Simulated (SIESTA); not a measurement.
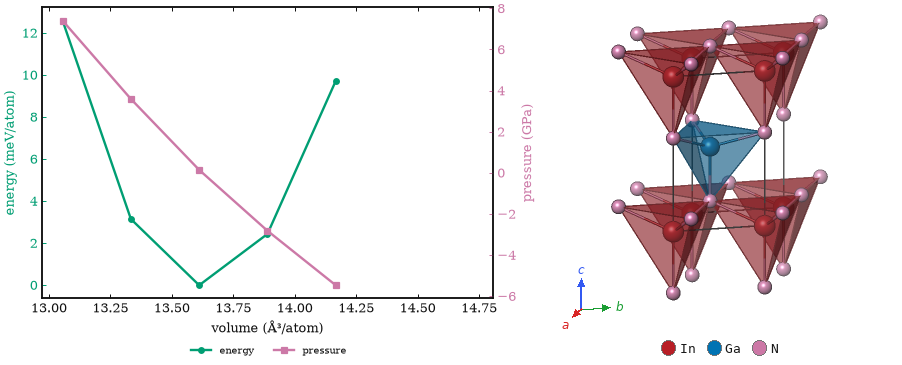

Plotted: energy and pressure against volume for InGaN₂, space group P3m1 (No. 156). The conventional cell is drawn beside the plot.

Cell as given: a = 3.399 Å, b = 3.399 Å, c = 5.552 Å, α = 90.00°, β = 90.00°, γ = 120.00°; 4 atoms.

Computed with SIESTA 5.4.2: DFT in numerical atomic orbitals with pseudopotentials, no spin polarisation; energies at scaled volumes of the given cell, shape and fractions fixed, counted from the fit's minimum, third-order Birch-Murnaghan fit. Level: PBEsol.

k mesh 9×9×5; occupations Fermi–Dirac; smearing width 0.05 eV; potentials PseudoDojo 0.4 standard, converted to PSML, two zetas on semicore shells; program settings basis DZP, mesh cutoff 800 Ry.

The points at volume 14.44 Å³/atom and 14.72 Å³/atom are left out of the plot. What values does the calculation give there?

```
volume (Å³/atom)  energy (meV/atom)  pressure (GPa)
           14.44              21.30           -7.87
           14.72              36.82           -9.96
```

Limits of the calculation: mulliken charges of long orbitals; the atomic fractions, and in a volume scan the shape, are frozen while scaling, which makes layered, chain and framework solids too stiff.

Time and hardware: the PBEsol equation of state behind this (4 atoms in its input) took 21 min on one thread of Intel Xeon Platinum 8559C (Emerald Rapids). The host was shared with other jobs.
